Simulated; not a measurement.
Take the following structure.

```
CELL_PARAMETERS angstrom
3.46125 0.00000 0.00000
0.00000 3.46125 0.00000
0.00000 0.00000 3.46125
ATOMIC_POSITIONS crystal
Si 0.00000 0.00000 0.00000
Ni 0.00000 0.50000 0.50000
Ni 0.50000 0.00000 0.50000
Ni 0.50000 0.50000 0.00000
```

> Say what kind of structure these coordinates give.

This is SiNi₃. It takes space group Pm-3m (No. 221) on a primitive cubic lattice. Prototype: Cu₃Au (L1₂) type. The cell comprises 1 formula unit: 1 Si, 3 Ni. The Si atoms are each bonded to twelve Ni in a cuboctahedral arrangement at 2.45 Å. Ni is surrounded by eight Ni and four Si in a cuboctahedral arrangement (2.45 Å to Ni, 2.45 Å to Si). The bonds build a three-dimensional framework.

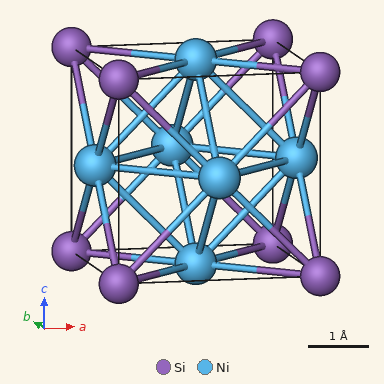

Shown here is a ball-and-stick view of the crystal, taken slightly off an axis. The parallelepiped is the conventional unit cell.

Its origin is a structure as deposited in the Crystallography Open Database. A relaxation with DFT PBEsol, scalar-relativistic, plane waves, PAW gave the geometry drawn.

A run of the PBEsol cell relaxation behind this (4 atoms in its input) needed 12 s on one thread of Intel Xeon 6975P-C (Granite Rapids), with a peak memory of 0.46 GiB. The host was shared, and the program was a development build.
